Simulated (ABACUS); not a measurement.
System: rocksalt RbBr, space group Fm-3m (No. 225), 2 atoms in the primitive cell. The cell is scaled uniformly. Level of theory: r2SCAN, SG15 ONCV 1.2 PBE, no spin polarisation, no spin-orbit coupling, 4×4×4 k mesh, 939 eV cutoff; code ABACUS.

At 40.25 Å³/atom the lowest conduction levels at the points plotted lie 4.84 eV (Γ), 6.03 eV (X), 7.23 eV (L) and 7.55 eV (W) above the valence top at Γ.

How does each level move from 37.83 Å³/atom to 42.66 Å³/atom?

Answer. Γ falls by 0.31 eV, X rises by 0.14 eV, L falls by 0.30 eV and W falls by 0.12 eV. Straight lines against ln V have slopes of −2.6 eV at Γ, +1.1 eV at X, −2.5 eV at L and −1.0 eV at W. The lowest is the one at Γ, over the whole range, so among these points the gap stays direct.

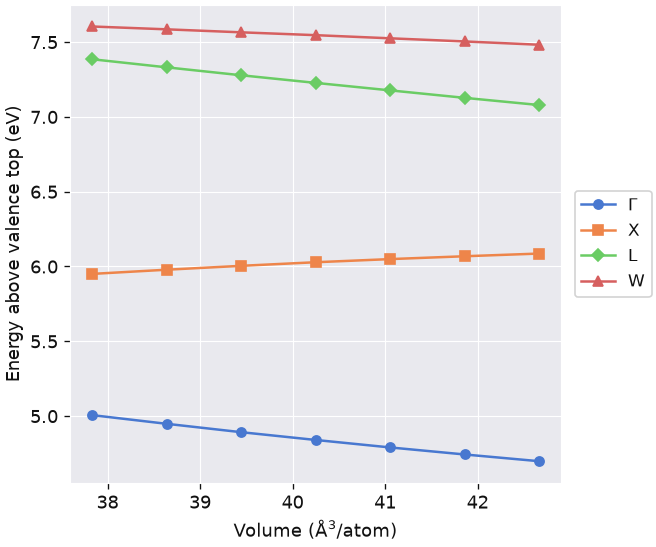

Lowest conduction level at each named k point, counted from the valence-band top at Γ.

```
       volume  Γ (eV)  X (eV)  L (eV)  W (eV)
37.83 Å³/atom    5.01    5.95    7.38    7.60
38.64 Å³/atom    4.95    5.98    7.33    7.58
39.44 Å³/atom    4.89    6.00    7.28    7.57
40.25 Å³/atom    4.84    6.03    7.23    7.55
41.05 Å³/atom    4.79    6.05    7.18    7.52
41.86 Å³/atom    4.74    6.07    7.13    7.50
42.66 Å³/atom    4.70    6.09    7.08    7.48
```

The potentials were made for another functional. Spin-orbit coupling is left out, which matters for Br. LDA, GGA and most meta-GGA functionals understate gaps.

Wall-clock times with 2 atoms in the input: r2SCAN equation of state (6 runs), 7.5 to 9.7 s each; r2SCAN band structure, 11 s. They ran on 4 MPI ranks of Intel Xeon 6975P-C (Granite Rapids). Launch command: `OMP_NUM_THREADS=1 mpirun -np 4 abacus > log`. The times give a sense of scale, and aren't a controlled comparison. The hosts were shared with other jobs, which can slow a run.
